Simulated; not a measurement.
# Hf₇NbO₁₆ (cell charge +1, with a compensating background) (cell with a defect): what the fields show

```cif
data_structure
_symmetry_space_group_name_H-M 'P 1'
_symmetry_Int_Tables_number 1
_cell_length_a 6.6913
_cell_length_b 7.2641
_cell_length_c 7.2641
_cell_angle_alpha 90.908
_cell_angle_beta 116.226
_cell_angle_gamma 116.226
_cell_volume 274.18
loop_
_atom_site_label
_atom_site_type_symbol
_atom_site_fract_x
_atom_site_fract_y
_atom_site_fract_z
_atom_site_occupancy
Nb1 Nb 0.28795 0.00473 0.55492 1
Hf1 Hf 0.29230 0.51328 0.05574 1
Hf2 Hf 0.21281 0.44112 0.48778 1
Hf3 Hf 0.20592 0.94471 0.98692 1
Hf4 Hf 0.70850 0.48759 0.94433 1
Hf5 Hf 0.71093 0.98813 0.44689 1
Hf6 Hf 0.79072 0.05511 0.01206 1
Hf7 Hf 0.78821 0.55194 0.51271 1
O1 O 0.03135 0.09990 0.37018 1
O2 O 0.02140 0.60645 0.86330 1
O3 O 0.46897 0.13100 0.88022 1
O4 O 0.48136 0.63862 0.39736 1
O5 O 0.97705 0.39129 0.13816 1
O6 O 0.98413 0.89518 0.63583 1
O7 O 0.51806 0.35673 0.60285 1
O8 O 0.52245 0.87225 0.11218 1
O9 O 0.64687 0.03097 0.69260 1
O10 O 0.65679 0.52915 0.19652 1
O11 O 0.84290 0.80489 0.96742 1
O12 O 0.84820 0.30475 0.46865 1
O13 O 0.34702 0.47641 0.80416 1
O14 O 0.33937 0.97416 0.31344 1
O15 O 0.16372 0.70626 0.53003 1
O16 O 0.15303 0.19537 0.02577 1
```

Computed with DFT PBEsol, scalar-relativistic, plane waves, PAW.

The density is the valence pseudo-density of a PAW calculation; it isn't the true density close to the nuclei.

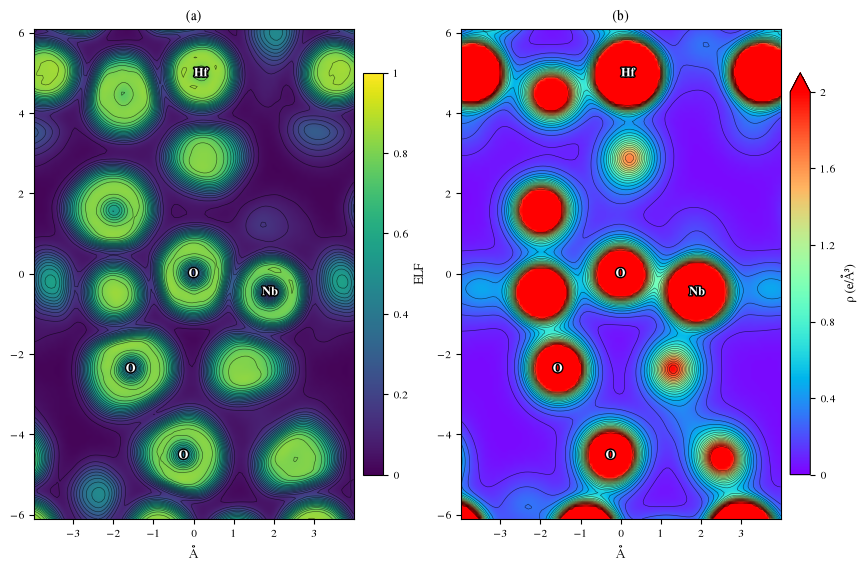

Figure 1. (a) electron localisation function; (b) valence electron density on the (110) plane of the calculation cell.

Describe what can be read from this map.

Answer. Atoms in the plane: Nb, Hf and O.
Atoms just off the plane (Hf, 0.4 Å away and O, 0.3 Å away) can leave unmarked features too.
Between the atoms the lowest density in this plane is 0.02 e/Å³.
The features right at Nb and Hf lie inside the PAW spheres, where the map follows smoothed inner orbitals and isn't to be read closely.

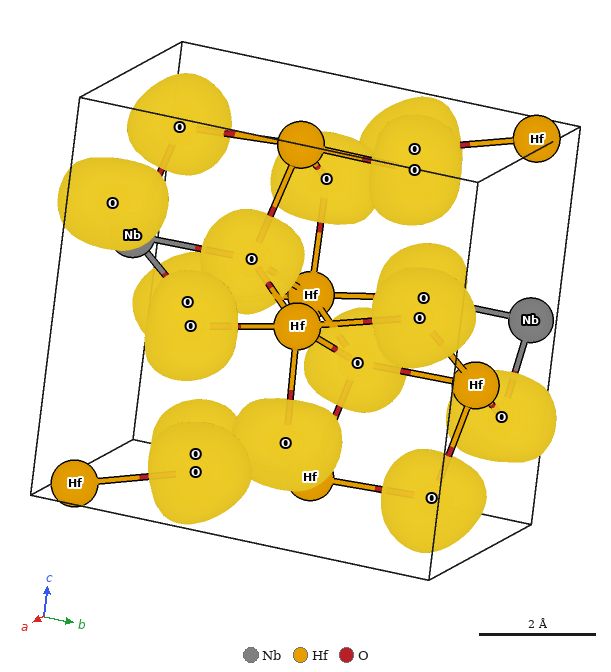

Figure 2. Isosurface of the electron localisation function at 0.65 (yellow), seen slightly off an axis. Only the valence region is drawn (cores and ρ < 0.01 e/Å³ removed). Sticks mark near contacts.

What do the ELF domains correspond to?

Answer. The ELF exceeds this value in 16 regions wrapped around O (the valence shell of each), counted in one cell of 24 atoms. Regions shared between cells count once. Along the contacts the grid gives the following. Nb–O (1.92 Å): the ELF peaks at about 0.80 in the valence shell of O, 0.6 Å from its nucleus, and drops to about 0.30 between the two atoms: no localised pair shows between them. Hf–O (2.03 Å): the ELF peaks at about 0.85 in the valence shell of O, 0.6 Å from its nucleus, and drops to about 0.20 between the two atoms: no shared electron pair shows on this line.

Metal or insulator at this level of theory?

Answer. It is gapped, with a Kohn–Sham gap of 3.1 eV at the computed k-points, an upper bound to the gap of this method.

The PBEsol relaxation behind this (24 atoms in its input) took 37 s on 8 threads of Arm Neoverse V1, with a peak memory of 1.2 GiB. Launch command: `dft run input.yaml --threads 8 --pin off --max-ram 16384MiB --backend cpu --events-out ev --progress --plain --runs-dir out`. The host was shared with other jobs. The program was a development build.
